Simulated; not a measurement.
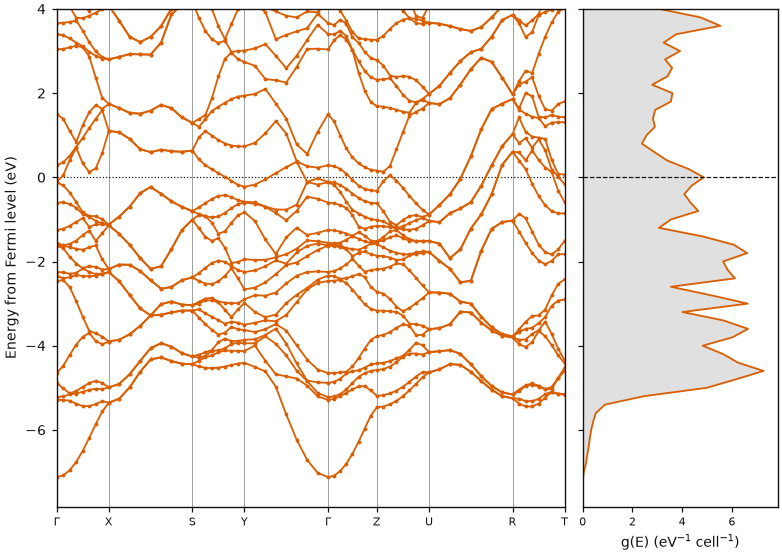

Band structure and density of states. Energies are counted from the Fermi level. The path runs straight from each named point to the next.

Question: Which of these calculations gave it?
A. NbRh, space group Pmma (No. 51), 4 atoms in the cell; PBE
B. Sn, space group I4/mmm, 1 atom in the cell; r2SCAN
C. Cu, space group Fm-3m, 1 atom in the cell; PBE

Answer: A. A metal: 6 bands cross the Fermi level along this path. At X the nearest levels lie 1.12 eV below and 1.10 eV above the Fermi level. A primitive orthorhombic lattice: the path Γ–X–S–Y–Γ–Z–U–R–T runs through the special points of its Brillouin zone.

Computed with an electronic-structure code: DFT, PBE, all-electron LAPW, scalar-relativistic, no spin polarisation, 8×13×8 k mesh.

The atoms aren't at rest in this cell (largest force 0.7 eV/Å), so the relaxed material can differ. The cell is at 10 GPa in this functional.

Cost: 3 timed runs behind this took 26 s to 2.7 min of wall time each, on one thread (processor not recorded). The program was a development build.
